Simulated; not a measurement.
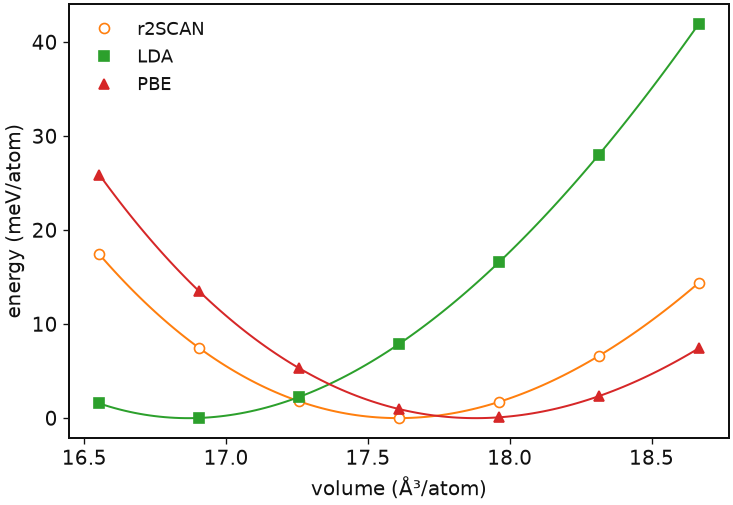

The plot gives the computed energy against volume, with one curve for each functional, for MgS (space group Fm-3m).

Method: plane-wave DFT, no spin polarisation; energies at scaled volumes of the given cell, shape and fractions fixed, counted from the fit's minimum, third-order Birch-Murnaghan fit. All runs: no spin polarisation.

- k mesh: 9×9×9
- occupations: Fermi–Dirac
- smearing width: 0.05 eV
- potentials: built-in PAW

Settings that differ: r2SCAN: density cutoff 2000 eV, wave cutoff 500 eV; LDA: density cutoff 1680 eV, wave cutoff 420 eV; PBE: density cutoff 1680 eV, wave cutoff 420 eV.

Order the curves by fitted equilibrium volume, smallest first.

Answer. LDA 16.867, r2SCAN 17.607, PBE 17.880 Å³/atom.

Order the curves by fitted bulk modulus, smallest first.

Answer. PBE 74.0, r2SCAN 79.8, LDA 83.2 GPa.

Cost: 24 timed runs behind this (inputs of 2 atoms) took 0.55 to 23 s of wall time each (median 0.75 s), on 1 to 2 threads of Arm Neoverse V1 or Intel Xeon at 2.3 GHz. The hosts were shared, and the program was a development build.
